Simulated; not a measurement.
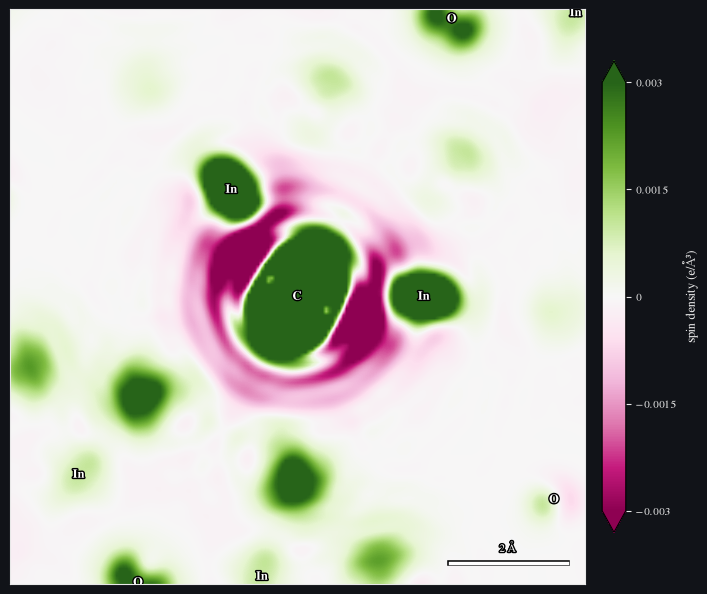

C on an oxygen site in In2O3 (40-site supercell, charge −1 at the neutral defect's positions). Spin density (up less down): a map on a plane through the defect site (centre) and two of its neighbours; periodic copies of the defect may show near the edges.

Host space group R-3c; k mesh 3×3×3, Gaussian smearing of 0.05 eV; spin-polarised; the charge is compensated by a uniform background, with no correction for the cell's size. Periodic copies of the defect are only 8.0 Å apart, so its states may overlap. The defect started at one place with small seeded moments; other sites and spin states weren't tried.

Computed with an electronic-structure code, DFT PBE, scalar-relativistic, plane waves, PAW.

Core electrons are frozen (PAW), so the fields are smoothed inside the atomic spheres.

**How large is the moment, and where does it sit?**

The supercell carries 1.1 μB.
- The unpaired spin is localised: over 95 % of it stands above the even share that like atoms far from the site hold, and about 80 % lies on the five atoms within 2.4 Å of the site, out of 40. The largest shares are on the C atom at the site (70 %).
- Shares are sums over atomic cells sized by the Bader volumes, so neighbours' cells catch the tails of the central atom's orbitals, and their own moments can be near zero or opposite.
- The cell has no gap at its Fermi level, so the moment rests on partly filled levels; PBE's spreading of carriers and the small cell can cause this, and an isolated defect may keep a whole moment.

Timing: 3 timed runs behind this (inputs of 40 atoms) took 19 s to 16 min of wall time each, on 4 threads of Arm Neoverse N1. Launch command: `dft run input.yaml --threads 4 --pin off --max-ram 10240MiB --backend cpu --events-out ev --progress --plain --runs-dir out`. The hosts were shared, so the times are rough. The program was a development build.
